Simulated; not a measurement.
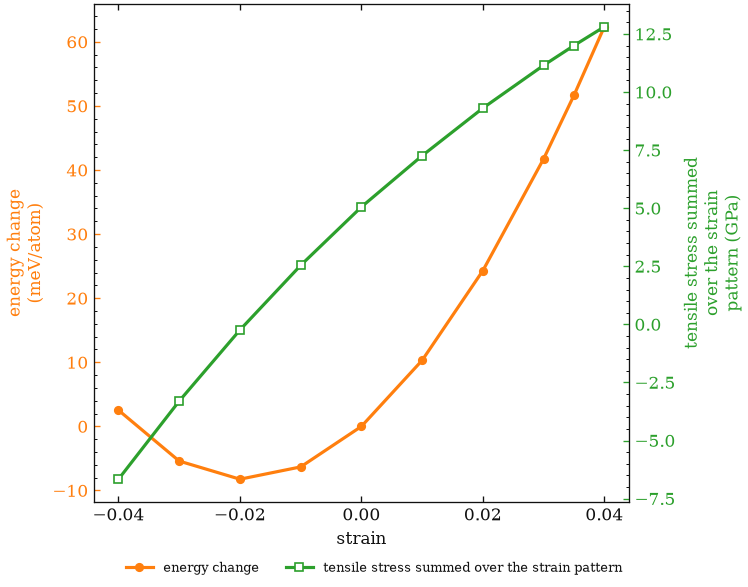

The figure shows the energy change and tensile stress summed over the strain pattern against strain for InGaAs₂, space group P-4m2 (No. 115).

The given structure:
```yaml
crystal:
  lattice:
    - [4.22500, 0.00000, 0.00000]
    - [0.00000, 4.22500, 0.00000]
    - [0.00000, 0.00000, 5.96215]
  atoms:
    - { symbol: In, position: [0.00000, 0.00000, 0.50000] }
    - { symbol: Ga, position: [0.50000, 0.50000, 0.00000] }
    - { symbol: As, position: [0.50000, 0.00000, 0.76848] }
    - { symbol: As, position: [0.00000, 0.50000, 0.23153] }
```

How it was computed, with an electronic-structure code: homogeneous strain of a crystal along one Voigt pattern with engineering shear, fractional coordinates fixed, by plane-wave density functional theory with PAW datasets, free energies less that of the undisturbed cell; scalar-relativistic. Level: r2SCAN, no spin polarisation.

- wave cutoff: 500 eV
- k mesh: 8×8×6
- occupations: Gaussian
- smearing width: 0.03 eV
- k shift: (0, 0, 0) (mesh steps)
- start: as given
- strain pattern: (1, 1, 0, 0, 0, 0) (xx yy zz yz xz xy with engineering shear)

Q: Is the starting structure at a minimum along this coordinate?

A: No: the energy falls towards negative values, so the start isn't a stationary minimum along this path.

Q: Where is the energy change lowest, and are there other minima?

A: The lowest computed point is at strain −0.020 (−8.24 meV/atom), in a single well.

Limits of the calculation: gap closes along the scan on a mesh chosen for the insulator; narrow smearing for a metal; reference crystal is not relaxed.

The computed values:

```tsv
strain	energy change (meV/atom)	tensile stress summed over the strain pattern (GPa)
-0.040	2.53	-6.7
-0.030	-5.41	-3.3
-0.020	-8.24	-0.2
-0.010	-6.32	2.5
0.000	0.00	5.1
0.010	10.31	7.3
0.020	24.31	9.3
0.030	41.75	11.2
0.035	51.67	12.0
0.040	62.36	12.8
```

Cost: 10 of the runs behind this (r2SCAN single point; inputs of 4 atoms) needed 65 to 93 s of wall time each (median 73 s), on one thread of Intel Xeon at 2.5 GHz (Skylake/Cascade Lake). Launch command: `dft run input.yaml --threads 1 --pin off --max-ram 2560MiB --backend cpu --events-out ev --progress --plain --runs-dir out`. The hosts were shared, and the program was a development build.
